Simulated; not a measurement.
Ta$_{8}$IN$_{8}$: geometry relaxation (part 3 of 3)

The same run, continued: Ta$_{8}$IN$_{8}$ (slab, 17 atoms in the cell); DFT PBE+D3(BJ), scalar-relativistic, plane waves, PAW, no spin polarisation; cutoff 420 eV, 5×6×1 k-mesh, Gaussian smearing of 0.1 eV. The structure derives from an entry of the Crystallography Open Database. The input holds or restrains some coordinates. It belongs to a series of runs on one base structure; here: I put at a hollow N-Ta site.

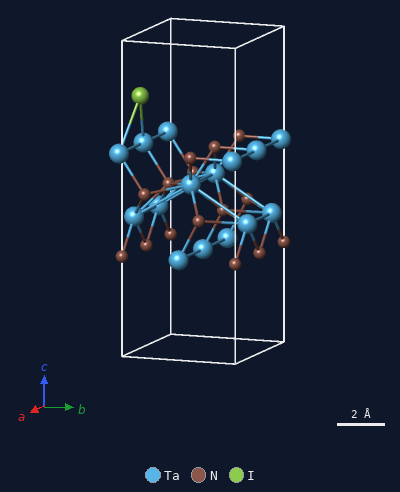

**Figure 1.** The geometry at step 8 of the log (ball-and-stick view of the cell of the calculation, with the vacuum cut short, seen slightly off an axis).

## Output, continued
```
  k-point 11: bands = ["-66.4074", "-66.3957", "-66.2512", "-66.2211", "-66.0874", "-66.0542", "-65.9981", "-65.9856", "-43.5993", "-43.5953", "-43.5209", "-43.4989", "-43.4838", "-33.1489", "-33.1274", "-33.0409", "-32.9619", "-32.9505", "-32.9342", "-32.9073", "-32.9017", "-32.8639", "-32.8094", "-32.7938", "-32.7122", "-32.6847", "-32.6817", "-32.6586", "-32.6490", "-32.5895", "-32.5760", "-32.5722", "-32.5129", "-32.4978", "-32.4709", "-32.4538", "-32.2786", "-13.3773", "-13.2868", "-13.1385", "-13.0936", "-11.8840", "-11.7860", "-11.1752", "-10.8576", "-10.7818", "-4.7107", "-4.5925", "-4.3956", "-4.3609", "-3.8266", "-3.7272", "-3.6216", "-3.3880", "-3.0688", "-2.8874", "-2.7151", "-2.6304", "-2.2945", "-2.1631", "-2.0634", "-1.6748", "-1.5933", "-1.4353", "-1.3944", "-1.3698", "-1.0239", "-0.9564", "-0.5996", "-0.4426", "-0.2240", "0.6142", "0.6547", "0.8646", "0.9574", "1.0646", "1.2932", "1.4600", "1.5650", "2.1239", "2.2366", "2.6932", "2.7631", "2.9868", "3.2596", "3.6385", "3.7210", "3.9081", "4.3266", "4.8022", "4.9508", "5.1241", "5.2719", "5.3642", "5.4335", "5.5018", "5.6135", "5.7115"]
--- Relaxed structure (12 steps of the walk, 12 accepted, 0 SCFs on fresh bases) ---
  F+E_penalty+E_count = -90053.70024782 eV   max|allowed force component| = 2.334e-2 eV/Å
  atoms:
    - { symbol: Ta, position: [0.0, 0.5, 0.36144919679999993] }
    - { symbol: Ta, position: [0.49999999999999994, 0.5, 0.36144919679999993] }
    - { symbol: N, position: [0.0, 0.0, 0.36144919679999993] }
    - { symbol: N, position: [0.49999999999999994, 0.0, 0.36144919679999993] }
    - { symbol: Ta, position: [0.24999999999999997, 0.0, 0.4254674423] }
    - { symbol: Ta, position: [0.7499999999999998, 0.0, 0.4254674423] }
    - { symbol: N, position: [-0.0003437436820986058, 0.1857956667691731, 0.4817519865453251] }
    - { symbol: N, position: [0.5003437436820987, 0.1857956667691731, 0.4817519865453251] }
    - { symbol: N, position: [-0.00011685181141778492, 0.6744843937979282, 0.43693056247074363] }
    - { symbol: N, position: [0.5001168518114175, 0.6744843937979282, 0.43693056247074363] }
    - { symbol: Ta, position: [0.24999999999999997, 0.4930261173705552, 0.49348355973230457] }
    - { symbol: Ta, position: [0.7499999999999998, 0.4914947311115354, 0.4927171334532931] }
    - { symbol: Ta, position: [0.0018546169222113963, -0.0234749524847984, 0.555139392401574] }
    - { symbol: Ta, position: [0.4981453830777885, -0.0234749524847984, 0.555139392401574] }
    - { symbol: N, position: [-0.0016616003416342704, 0.6095642843827214, 0.550714364475489] }
    - { symbol: N, position: [0.5016616003416342, 0.6095642843827214, 0.550714364475489] }
    - { symbol: I, position: [0.7499999999999998, 0.08209222546597202, 0.6557951377609125] }
```

## Trajectory as extended XYZ (Å, eV, eV/Å), 6 of the 12 frames kept, from step=1 to step=12
```
17
Lattice="5.8234 0.0000 0.0000 0.0000 5.2151 0.0000 0.0000 0.0000 23.5164" Properties=species:S:1:pos:R:3:forces:R:3 step=1 energy=-90046.96885
Ta    0.0000    2.6076    8.5000   -0.0488  -0.0009   2.3330
Ta    2.9117    2.6076    8.5000    0.0488  -0.0009   2.3330
N     0.0000    0.0000    8.5000   -0.0077   0.0229   0.5880
N     2.9117    0.0000    8.5000    0.0077   0.0229   0.5880
Ta    1.4558    0.0000   10.0055    0.0000  -0.0077  -2.8751
Ta    4.3675    0.0000   10.0055    0.0000  -0.1479  -2.8253
N     0.0000    1.3183   10.8463    0.0196   0.1202   0.0703
N     2.9117    1.3183   10.8463   -0.0196   0.1202   0.0703
N     0.0000    3.8968   10.8463   -0.1006  -0.2524  -0.1445
N     2.9117    3.8968   10.8463    0.1006  -0.2524  -0.1445
Ta    1.4558    2.6076   11.9798    0.0000   0.3520  -0.6315
Ta    4.3675    2.6076   11.9798    0.0000   0.6711  -1.7768
Ta    0.0000    0.0000   12.5618   -0.1670   0.1323   1.1095
Ta    2.9117    0.0000   12.5618    0.1670   0.1323   1.1095
N     0.0000    2.6076   13.2782    0.3225   1.0402  -0.4539
N     2.9117    2.6076   13.2782   -0.3225   1.0402  -0.4539
I     4.3675    1.3038   14.9582    0.0000  -2.9924   1.1061
17
Lattice="5.8234 0.0000 0.0000 0.0000 5.2151 0.0000 0.0000 0.0000 23.5164" Properties=species:S:1:pos:R:3:forces:R:3 step=3 energy=-90048.46167
Ta    0.0000    2.6076    8.5000   -0.0527   0.0257   2.1713
Ta    2.9117    2.6076    8.5000    0.0527   0.0257   2.1713
N     0.0000    0.0000    8.5000    0.0131   0.1201   0.5825
N     2.9117    0.0000    8.5000   -0.0131   0.1201   0.5825
Ta    1.4558    0.0000   10.0055    0.0000   0.0733  -2.4941
Ta    4.3675    0.0000   10.0055    0.0000   0.0072  -2.5713
N     0.0012    1.3103   10.8651    0.0288  -0.0604   0.2402
N     2.9105    1.3103   10.8651   -0.0288  -0.0604   0.2402
N    -0.0036    3.9060   10.8324    0.0122  -0.1317  -0.2223
N     2.9153    3.9060   10.8324   -0.0122  -0.1317  -0.2223
Ta    1.4558    2.6392   11.9094    0.0000   0.2157  -0.4959
Ta    4.3675    2.6408   11.8781    0.0000   0.2486  -0.4834
Ta   -0.0226    0.0179   12.6607   -0.0201  -0.1387   0.2062
Ta    2.9343    0.0179   12.6607    0.0201  -0.1387   0.2062
N     0.0001    2.7243   13.2079   -0.0270   0.7067  -0.1127
N     2.9116    2.7243   13.2079    0.0270   0.7067  -0.1127
I     4.3675    0.9220   15.0171    0.0000  -1.5891   0.3133
17
Lattice="5.8234 0.0000 0.0000 0.0000 5.2151 0.0000 0.0000 0.0000 23.5164" Properties=species:S:1:pos:R:3:forces:R:3 step=5 energy=-90049.86232
Ta    0.0000    2.6076    8.5000    0.0195   0.3506   2.0231
Ta    2.9117    2.6076    8.5000   -0.0195   0.3506   2.0231
N     0.0000    0.0000    8.5000   -0.0099   0.4868   0.5949
N     2.9117    0.0000    8.5000    0.0099   0.4868   0.5949
Ta    1.4558    0.0000   10.0055    0.0000   0.0803  -2.4272
Ta    4.3675    0.0000   10.0055    0.0000   0.0452  -2.3857
N     0.0070    1.2529   10.9597    0.0109  -0.3018   0.6914
N     2.9047    1.2529   10.9597   -0.0109  -0.3018   0.6914
N    -0.0030    3.8383   10.7211   -0.0312  -0.7064  -0.8478
N     2.9147    3.8383   10.7211    0.0312  -0.7064  -0.8478
Ta    1.4558    2.6585   11.8449    0.0000  -0.2752  -0.5184
Ta    4.3675    2.6480   11.8329    0.0000  -0.2908  -0.3845
Ta   -0.0217   -0.0814   12.6927    0.1380  -0.7252   0.2712
Ta    2.9333   -0.0814   12.6927   -0.1380  -0.7252   0.2712
N    -0.0007    2.9838   13.1661    0.0087   1.2994  -0.0606
N     2.9124    2.9838   13.1661   -0.0087   1.2994  -0.0606
I     4.3675    0.5357   15.0368    0.0000  -0.3666   0.3671
17
Lattice="5.8234 0.0000 0.0000 0.0000 5.2151 0.0000 0.0000 0.0000 23.5164" Properties=species:S:1:pos:R:3:forces:R:3 step=8 energy=-90053.51707
Ta    0.0000    2.6076    8.5000    0.0342  -0.1545   0.8681
Ta    2.9117    2.6076    8.5000   -0.0342  -0.1545   0.8681
N     0.0000    0.0000    8.5000   -0.0272   2.1565   0.3092
N     2.9117    0.0000    8.5000    0.0272   2.1565   0.3092
Ta    1.4558    0.0000   10.0055    0.0000  -1.5553  -1.7301
Ta    4.3675    0.0000   10.0055    0.0000  -1.6223  -1.7064
N    -0.0051    1.0324   11.2661    0.0118  -0.4355   0.2772
N     2.9167    1.0324   11.2661   -0.0118  -0.4355   0.2772
N    -0.0001    3.5345   10.2624    0.0236   0.1188   0.1409
N     2.9118    3.5345   10.2624   -0.0236   0.1188   0.1409
Ta    1.4558    2.5946   11.5735    0.0000  -0.0627   0.6961
Ta    4.3675    2.6096   11.5616    0.0000  -0.4106   0.7421
Ta   -0.0001   -0.1378   12.9763    0.1019  -0.0154  -0.0736
Ta    2.9118   -0.1378   12.9763   -0.1019  -0.0154  -0.0736
N    -0.0026    3.1568   12.9998    0.0242   0.0129  -0.9017
N     2.9143    3.1568   12.9998   -0.0242   0.0129  -0.9017
I     4.3675    0.2808   15.2875    0.0000   0.2852   0.7581
17
Lattice="5.8234 0.0000 0.0000 0.0000 5.2151 0.0000 0.0000 0.0000 23.5164" Properties=species:S:1:pos:R:3:forces:R:3 step=10 energy=-90053.69368
Ta    0.0000    2.6076    8.5000   -0.0208  -0.1059   1.1838
Ta    2.9117    2.6076    8.5000    0.0208  -0.1059   1.1838
N     0.0000    0.0000    8.5000   -0.0424   2.1369   0.4840
N     2.9117    0.0000    8.5000    0.0424   2.1369   0.4840
Ta    1.4558    0.0000   10.0055    0.0000  -2.0699  -1.3714
Ta    4.3675    0.0000   10.0055    0.0000  -2.1460  -1.5289
N     0.0008    0.9658   11.3372   -0.0372  -0.0399   0.0041
N     2.9109    0.9658   11.3372    0.0372  -0.0399   0.0041
N    -0.0009    3.5131   10.2818   -0.0083  -0.0007  -0.0479
N     2.9125    3.5131   10.2818    0.0083  -0.0007  -0.0479
Ta    1.4558    2.5654   11.6169    0.0000   0.0975  -0.0585
Ta    4.3675    2.5521   11.6025    0.0000   0.1995  -0.0640
Ta    0.0056   -0.1211   13.0693    0.0238  -0.0495  -0.0385
Ta    2.9061   -0.1211   13.0693   -0.0238  -0.0495  -0.0385
N    -0.0070    3.1798   12.9632   -0.0061  -0.0072  -0.0548
N     2.9187    3.1798   12.9632    0.0061  -0.0072  -0.0548
I     4.3675    0.3516   15.4582    0.0000   0.0505  -0.0407
17
Lattice="5.8234 0.0000 0.0000 0.0000 5.2151 0.0000 0.0000 0.0000 23.5164" Properties=species:S:1:pos:R:3:forces:R:3 step=12 energy=-90053.70025
Ta    0.0000    2.6076    8.5000   -0.0249  -0.1363   1.0845
Ta    2.9117    2.6076    8.5000    0.0249  -0.1363   1.0845
N     0.0000    0.0000    8.5000   -0.0376   2.1649   0.4410
N     2.9117    0.0000    8.5000    0.0376   2.1649   0.4410
Ta    1.4558    0.0000   10.0055    0.0000  -2.0158  -1.4368
Ta    4.3675    0.0000   10.0055    0.0000  -2.0953  -1.6109
N    -0.0020    0.9690   11.3291   -0.0065   0.0077   0.0057
N     2.9137    0.9690   11.3291    0.0065   0.0077   0.0057
N    -0.0007    3.5175   10.2751    0.0066   0.0141  -0.0087
N     2.9124    3.5175   10.2751   -0.0066   0.0141  -0.0087
Ta    1.4558    2.5712   11.6050    0.0000  -0.0124   0.0115
Ta    4.3675    2.5632   11.5870    0.0000   0.0036   0.0232
Ta    0.0108   -0.1224   13.0549   -0.0047   0.0019   0.0013
Ta    2.9009   -0.1224   13.0549    0.0047   0.0019   0.0013
N    -0.0097    3.1790   12.9508    0.0233   0.0099  -0.0110
N     2.9214    3.1790   12.9508   -0.0233   0.0099  -0.0110
I     4.3675    0.4281   15.4220    0.0000  -0.0045  -0.0126
```

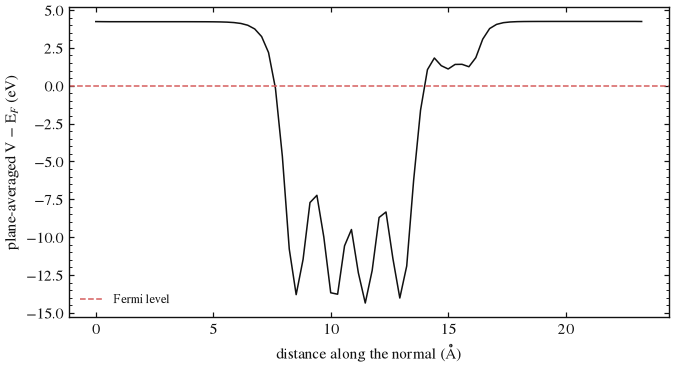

**Figure 2.** Plane average of the electrostatic potential energy of an electron across the cell, from the Fermi level. The vacuum level lies 4.24 eV above the Fermi level.

The run was set up as follows.

## The input
```yaml
crystal:
  lattice:
    - [5.8233577979, 0.0, 0.0]
    - [0.0, 5.2151409708, 0.0]
    - [0.0, 0.0, 23.516444565]
  atoms:
    - { symbol: Ta, position: [0.0, 0.5, 0.3614491968] }
    - { symbol: Ta, position: [0.5, 0.5, 0.3614491968] }
    - { symbol: "N", position: [0.0, 0.0, 0.3614491968] }
    - { symbol: "N", position: [0.5, 0.0, 0.3614491968] }
    - { symbol: Ta, position: [0.25, 0.0, 0.4254674423] }
    - { symbol: Ta, position: [0.75, 0.0, 0.4254674423] }
    - { symbol: "N", position: [0.0, 0.2527834244, 0.4612213322] }
    - { symbol: "N", position: [0.5, 0.2527834244, 0.4612213322] }
    - { symbol: "N", position: [0.0, 0.7472165756, 0.4612213322] }
    - { symbol: "N", position: [0.5, 0.7472165756, 0.4612213322] }
    - { symbol: Ta, position: [0.25, 0.5, 0.5094228525] }
    - { symbol: Ta, position: [0.75, 0.5, 0.5094228525] }
    - { symbol: Ta, position: [0.0, 0.0, 0.5341708782] }
    - { symbol: Ta, position: [0.5, 0.0, 0.5341708782] }
    - { symbol: "N", position: [0.0, 0.5, 0.5646361105] }
    - { symbol: "N", position: [0.5, 0.5, 0.5646361105] }
    - { symbol: I, position: [0.75, 0.25, 0.6360754812] }
basis:
  ecutwfc: 420
kpoints:
  mp_grid: { grid: [5, 6, 1] }
hamiltonian:
  xc: pbe
  dispersion: d3bj
scf:
  occupations: { method: gaussian, width: 0.1 }
output:
  forces: true
  eigenvalues: true
relax:
  adjacent_minimum: "off"
  f_tol: 0.03
  max_steps: 70
  constraints: [{ sites: [0, 1, 2, 3, 4, 5] }]
efield:
  axis: 3
  dipole_correction: true
  ramp_width: 0.04
```

Command:
```bash
dft run input.yaml --threads 2 --pin off --max-ram 5120MiB --backend cpu --events-out ev --progress --plain --runs-dir out
```

## Key numbers

```csv
quantity,value
outcome,converged under the restraints of the input
electrons treated,161
free energy,−90053.7002 eV
"work function, top face",4.24 eV
"work function, bottom face",4.23 eV
Fermi energy,2.241 eV
gap on the k-point mesh,none (metallic)
final volume,714.19 Å³
work function (upper face),4.24 eV
"largest force (length of the vector) at the end, held atoms and coordinates included",2.643 eV/Å
hardware,"2 threads of Intel Xeon @ 2.50GHz (Skylake/Cascade Lake), 189 GiB of memory available, shared host"
wall time,16 min (CPU time 31 min)
peak memory,1.5 GiB
```

Spin–orbit coupling is left out, which matters for Ta. The cell holds an odd number of electrons but the run has no spin polarisation.
